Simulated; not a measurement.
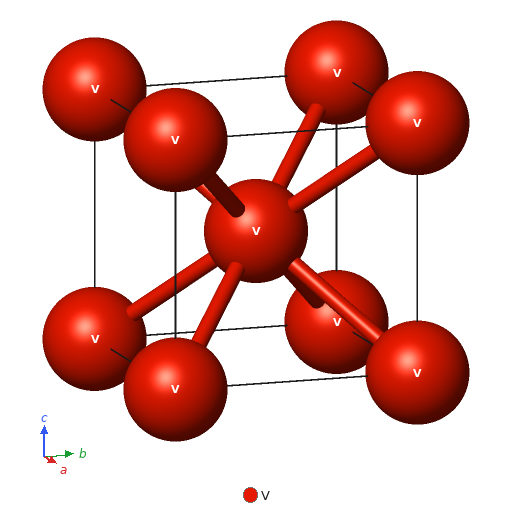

System: V, space group Im-3m (No. 229). The picture shows the conventional cell.

Structure:
```
V
1.0
    -1.51435    1.51435    1.51435
     1.51435   -1.51435    1.51435
     1.51435    1.51435   -1.51435
V
1
Direct
  0.00000 0.00000 0.00000
```

Method: plane-wave DFT, collinear spins; energies at scaled volumes of the given cell, shape and fractions fixed, counted from the fit's minimum, third-order Birch-Murnaghan fit. Level: r2SCAN with D3(BJ), collinear spin.

k mesh 12×12×12; occupations Fermi–Dirac; smearing width 0.05 eV; potentials built-in PAW; wave cutoff 500 eV; density cutoff 2000 eV.

What does the calculation give for the energy and pressure against volume? The volume takes the values 13.06, 13.34, 13.61, 13.89, 14.17, 14.45, 14.72 Å³/atom.

A third-order Birch–Murnaghan fit gives V0 = 13.08 Å³/atom, B0 = 191 GPa and B′ = 3.8. The energy rises from 0 meV/atom at volume 13.06 Å³/atom to 103 meV/atom at 14.72 Å³/atom. The pressure falls from 0.09 GPa at volume 13.06 Å³/atom to −18.15 GPa at 14.72 Å³/atom.

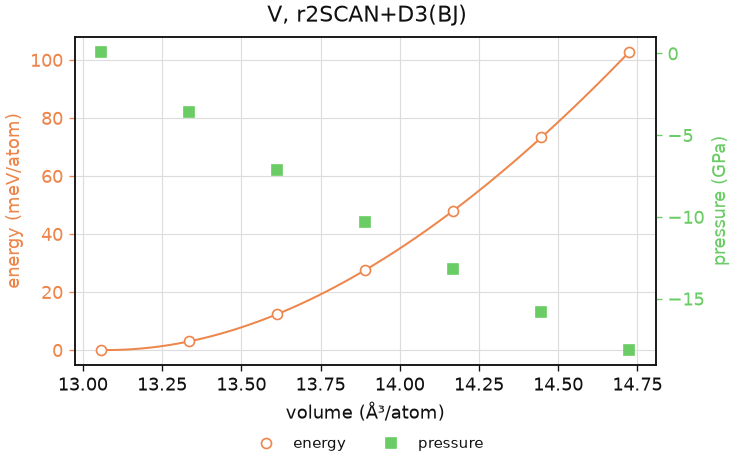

Keep in mind: the fit and the printed pressures may not fully agree, or the minimum may lie near the end of the range; state may lie high.

Cost: the r2SCAN+D3(BJ) equation of state behind this took 44 s (wall time) on 2 threads of Arm Neoverse N1. The host was shared, and the program was a development build.
